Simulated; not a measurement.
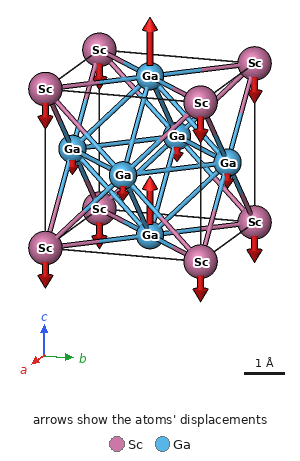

The lowest optical mode of a crystal of ScGa₃, space group Pm-3m (No. 221), at the zone centre. The red arrows are the displacements of the atoms (eigenvector over the root of the mass), of arbitrary overall length and sign. The picture is a ball-and-stick view of the cell of the calculation, seen slightly off an axis.

Method: DFT PBE, scalar-relativistic, plane waves, PAW. Set-up: plane-wave cutoff 420 eV; k-point mesh 12 × 12 × 12; occupations fermi dirac; smearing width 0.15 eV; no spin polarisation.

The frequencies depend somewhat on the k-mesh and the smearing.

**Is this crystal at a minimum with respect to the drawn distortion?**

Yes: this softest mode has a real frequency, and so have all others here. That speaks for this wave vector alone: the rest of the zone isn't judged here. This is the T₁u mode (triply degenerate; one member of the set is drawn) at 124 cm⁻¹, the lowest optical level, infrared-active by symmetry. All motion is along c; the kinetic energy is shared as Ga 85 %, Sc 15 %. In this calculation the crystal has no gap, so free carriers would screen its infrared response.

The PBE phonon run behind this took 33 min of wall time on one thread of AMD EPYC 7R43 (Zen 3), with a peak memory of 1.8 GiB. The command was `dft run input.yaml --threads 1 --pin off --max-ram 2560MiB --backend cpu --events-out ev --progress --plain --runs-dir out`. The host was shared, so the time is rough. The program was a development build.
